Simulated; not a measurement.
**Density-of-states calculation, with input and output: EuZn$_{2}$As$_{2}$ (part 2 of 2)**

EuZn$_{2}$As$_{2}$ (P-3m1, 5 atoms in the cell); DFT PBE+U, spin-orbit coupling, plane waves, PAW, Ueff = 6 eV on Eu f; cutoff 420 eV, 8×8×4 k-mesh, Gaussian smearing of 0.05 eV. The structure derives from a Materials Project entry.

### Output, continued
```
  k-point 2: bands = ["-30.3521", "-27.2400", "-25.4752", "-25.4751", "-25.4724", "-25.4723", "-25.4646", "-25.4644", "-25.4636", "-25.4633", "-24.7520", "-24.7520", "-24.7473", "-24.7471", "-24.7419", "-24.7416", "-24.7380", "-24.7377", "-24.7363", "-24.7363", "-24.7353", "-24.7352", "-11.3906", "-10.7318", "-8.0878", "-7.0397", "-6.5719", "-5.8328", "-1.5261", "-1.4645", "-1.1264", "-1.1176", "2.4735", "2.4781", "2.5059", "2.5080", "2.5475", "2.5558", "2.6012", "2.6015", "2.7549", "2.7645", "2.8533", "2.8561", "2.9348", "2.9361", "3.0379", "3.0380", "3.0691", "3.0720", "3.0814", "3.0824", "5.8069", "5.9503", "7.6590", "7.7266", "7.8185", "7.8701", "7.9358", "8.0524", "8.1712", "8.1802", "8.4028", "8.9660", "8.9921", "9.0827", "9.0891", "9.1665", "9.2255", "9.3640", "9.4393", "10.1754", "10.2412", "11.6544", "11.6561", "12.3369", "12.3565", "12.8535", "12.8834", "13.3729", "13.8572", "14.2021", "14.2315", "14.6473", "14.6760", "14.8158"]
  k-point 34: bands = ["-30.3441", "-27.2282", "-25.4749", "-25.4748", "-25.4721", "-25.4720", "-25.4645", "-25.4641", "-25.4634", "-25.4633", "-24.7517", "-24.7515", "-24.7469", "-24.7468", "-24.7418", "-24.7415", "-24.7379", "-24.7378", "-24.7361", "-24.7361", "-24.7351", "-24.7349", "-11.4650", "-10.7342", "-8.2569", "-7.1256", "-6.4795", "-6.0792", "-0.7173", "-0.7156", "-0.5442", "-0.5196", "2.5701", "2.5714", "2.5902", "2.5910", "2.6083", "2.6100", "2.7483", "2.7492", "2.8926", "2.8942", "2.9285", "2.9319", "2.9487", "2.9502", "3.0057", "3.0077", "3.1220", "3.1238", "3.2325", "3.2333", "4.8804", "4.9461", "4.9871", "5.0503", "6.4688", "6.5283", "7.1659", "7.3664", "7.6138", "7.7592", "7.8757", "7.8928", "8.0582", "8.0939", "8.1670", "8.3184", "8.3807", "8.4316", "8.6520", "11.4986", "11.8861", "11.9750", "12.3079", "13.5994", "13.6726", "13.7780", "14.1988", "14.4211", "14.8020", "14.8500", "14.9719", "15.3205", "15.5088", "15.7874"]
Occupation matrices written to [file]
--- Löwdin populations: 5 sites ---
  site symbol       q [e]
     0     As     16.0393
     1     As     16.0393
     2     Eu     16.9517
     3     Zn     10.7711
     4     Zn     10.7711
  spilling = 0.006022 (of n_electrons = 71.000000)
--- Occupation matrices: 1 shell (run DFT+U table (all-electron-ortho-atomic); ε = 1.75e-3) ---
  Eu2 f_4F: site group D3d (-3m)
  Eu2 f_4F spinor Tr n = 6.9847  λ = 0.000 0.001 0.002 0.002 0.002 0.003 0.003 0.993 0.993 0.995 0.997 0.997 0.998 0.998  [7× z3 0.14 E1/2u(0.71) | 3× y(3x2-y2) 0.28 E1/2u(0.67) | 4× x(x2-3y2) 0.23 E1/2u(0.75)]
  Tr n, λ and their labels are of the run-group-symmetrised matrices; stabiliser: 12 of 24 elements of G0×{1,Θ} (closed), max defect 4.1e-15 at τ = 3.7e-4
```

### File populations.tsv
```
# site	symbol	l	j	q
# orbitals = lowdin
# n_electrons = 71.000000
# spilling = 0.006022
# projection_atom_As: [Ar] 3d10 4s2 4p3
# projection_atom_Eu: [Kr 4d10] 4f7 5s2 5p6 5d0 6s2
# projection_atom_Zn: [Ar] 3d10 4s2
0	As	0_4S	0.5	1.680226
0	As	1_4P	0.5	1.471747
0	As	1_4P	1.5	2.888802
0	As	2_3D	1.5	3.999437
0	As	2_3D	2.5	5.999083
1	As	0_4S	0.5	1.680226
1	As	1_4P	0.5	1.471747
1	As	1_4P	1.5	2.888802
1	As	2_3D	1.5	3.999437
1	As	2_3D	2.5	5.999083
2	Eu	0_5S	0.5	1.969930
2	Eu	0_6S	0.5	0.402667
2	Eu	1_5P	0.5	1.994839
2	Eu	1_5P	1.5	3.985391
2	Eu	2_5D	1.5	0.639543
2	Eu	2_5D	2.5	0.967797
2	Eu	3_4F	2.5	3.288786
2	Eu	3_4F	3.5	3.702725
3	Zn	0_4S	0.5	0.801456
3	Zn	2_3D	1.5	3.988341
3	Zn	2_3D	2.5	5.981294
4	Zn	0_4S	0.5	0.801456
4	Zn	2_3D	1.5	3.988341
4	Zn	2_3D	2.5	5.981294
```

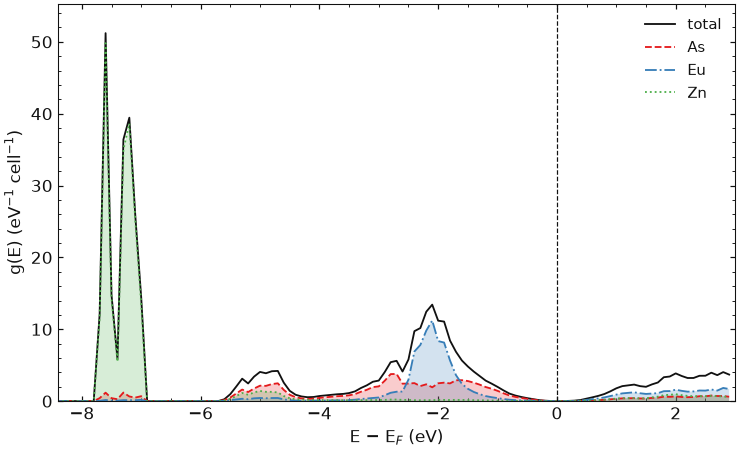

Density of states (projected on Löwdin-orthogonalised atomic shells), with energies from the Fermi level.

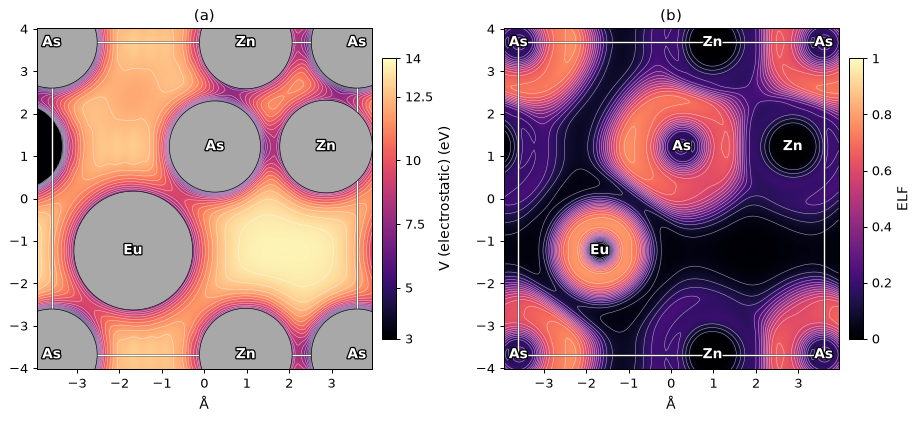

(a) electrostatic potential energy of an electron; (b) ELF on the (110) plane of the calculation cell. Grey discs, where drawn, cover atomic cores. Zn–As (2.56 Å): the ELF is about 0.55 at the midpoint (a polar contact without a shared pair, in a metal). Eu–As (3.12 Å): the ELF peaks at about 0.70 in the valence shell of As, 1.0 Å from its nucleus, and drops to about 0.10 between the two atoms (a polar contact without a shared pair, in a metal). Zn–As (2.62 Å): the ELF is about 0.50 at the midpoint; a polar contact without a shared pair, in a metal. The strong features right at Eu lie inside the PAW spheres (semicore, d or f shells) and say nothing about bonding. Outside the cores the potential energy rises away from the atoms and is highest about 2.6 Å from the nearest atoms; outside the discs it spans about 10 eV, and its zero is arbitrary. The fields are those of the smooth PAW valence density.

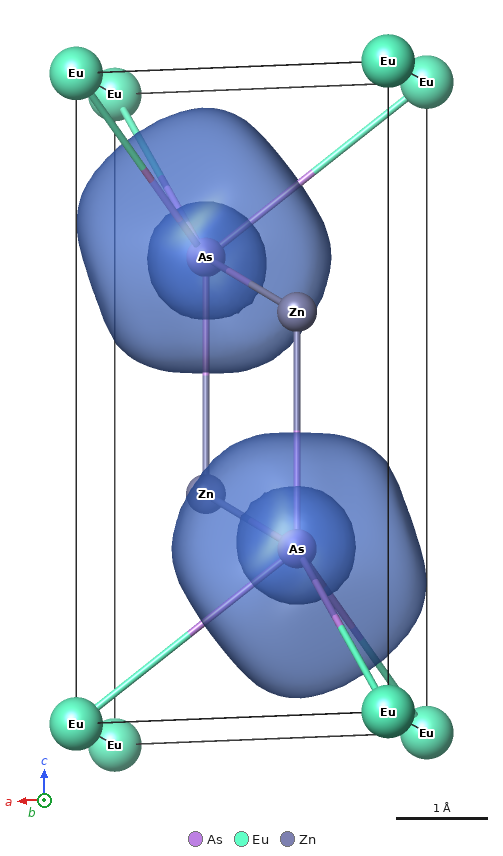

Isosurface of the ELF at 0.55 (blue), seen at an oblique angle. Only the valence region is drawn (cores and ρ < 0.01 e/Å³ removed). Sticks mark near contacts. The outline is the calculation cell. Profiles from the grid: Zn–As (2.56 Å): the ELF is about 0.55 at the midpoint (a polar contact without a shared pair, in a metal). Eu–As (3.12 Å): the ELF peaks at about 0.70 in the valence shell of As, 1.0 Å from its nucleus, and drops to about 0.10 between the two atoms (no shared pair; the contact is polar).

This output came from the following input.

### The input
```yaml
crystal:
  lattice:
    - [4.2474415711, 0.0, 0.0]
    - [-2.1237207855, 3.6783923017, 0.0]
    - [0.0, 0.0, 7.197158618]
  atoms:
    - { symbol: As, position: [0.6666666667, 0.3333333333, 0.7325430779] }
    - { symbol: As, position: [0.3333333333, 0.6666666667, 0.2674569221] }
    - { symbol: Eu, position: [0.0, 0.0, 0.0], spin: 7.0, spin_axis: [0.0, 0.0, 1.0] }
    - { symbol: Zn, position: [0.6666666667, 0.3333333333, 0.3686272227] }
    - { symbol: Zn, position: [0.3333333333, 0.6666666667, 0.6313727773] }
basis:
  ecutwfc: 420
  ecutrho_ratio: 4
kpoints:
  mp_grid: { grid: [8, 8, 4] }
hamiltonian:
  xc: pbe
  hubbard: { sites: [{ species: Eu, l: f, u_eff: 6.0 }] }
scf:
  occupations: { method: gaussian, width: 0.05 }
  lower_state_search: "off"
output:
  forces: true
  stress: true
  eigenvalues: true
  populations: true
  hubbard: { sites: [{ species: Eu, l: f }] }
  dos: { projected: true, de: 0.02 }
  write_density: true
  write_potential: true
  elf: true
  volumetric_format: npy
magnetization:
  noncollinear: true
  spin_orbit: true
checkpoint:
  read: start.run
  write: ck
  compress: false
  write_wavefunctions: false
  write_every: 100000
```

Command:
```bash
dft run input.yaml --threads 4 --pin off --max-ram 7168MiB --backend cpu --events-out ev --progress --plain --runs-dir out
```

### Summary

- outcome: converged
- space group (tolerance 0.01 Å): P-3m1 (164)
- electrons treated: 71
- free energy: −25129.6166 eV
- Fermi energy: 10.196 eV
- gap on the k-point mesh: none (metallic)
- net moment of the cell: 6.95 μB
- integrated absolute moment: 7.15 μB
- pressure: −0.05 GPa
- largest force (length of the vector): 0.007 eV/Å
- hardware: 4 threads of Arm Neoverse V2, 24 GiB of memory available, shared host
- wall time: 60 s (CPU time 3.9 min)
- peak memory: 1.8 GiB

Warnings of the run: the SCF threshold is looser than advised for the printed stress.
